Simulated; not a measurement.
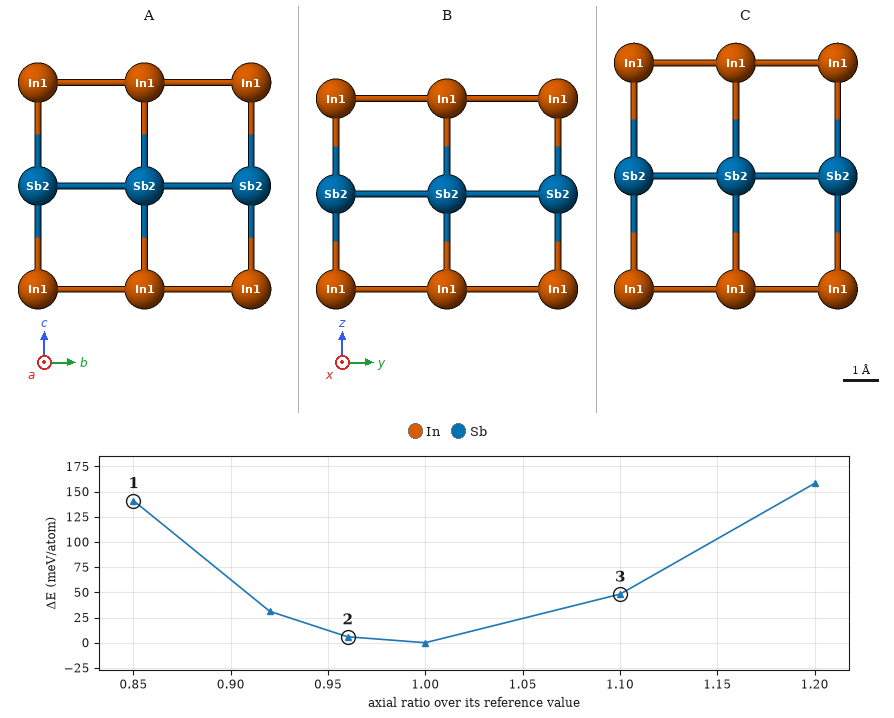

Solid InSb (P4/mmm): the ratio of the cell's length along z to its lengths across, counted as 1 for the reference, is changed at fixed volume (a c/a path), with the atoms kept at their fractional coordinates. x, y and z are the Cartesian axes of the input. The frames are shuffled; the numbered points of the plot belong to them. The picture is a ball-and-stick view of the cell of the calculation, repeated 2 × 2 × 1 with one cell outlined, seen along the a axis.

Level of theory: DFT PBEsol, scalar-relativistic, plane waves, PAW. (plane-wave cutoff 420 eV; k-point mesh 18 × 18 × 10; occupations gaussian; smearing width 0.15 eV; no spin polarisation). Energies (free energies at the smearing named) are counted from the cell as listed in its source, which wasn't relaxed.

> Which frame belongs to which numbered point?

Point 1 is frame B (the relative ratio 0.85, 141.1 meV/atom); 2 is frame A (the relative ratio 0.96, 5.9 meV/atom); 3 is frame C (the relative ratio 1.10, 48.2 meV/atom). The lowest computed point lies at the relative ratio 1.00 (0.0 meV/atom). The unrelaxed reference is under a pressure of −2.1 GPa. The distortion keeps the space group P4/mmm. At the relative ratio 1.20 the cell of the drawing goes a 3.077 → 2.895 Å, b 3.077 → 2.895 Å, c 6.215 → 7.019 Å.

Time and hardware: 6 of the runs behind this (PBEsol single point; inputs of 2 atoms) took 15 to 17 s of wall time each (median 16 s), on one thread (processor not recorded). Launch command: `dft run input.yaml --threads 1 --pin off --max-ram 1228MiB --backend cpu --events-out ev --progress --plain --runs-dir out`. The program was a development build.
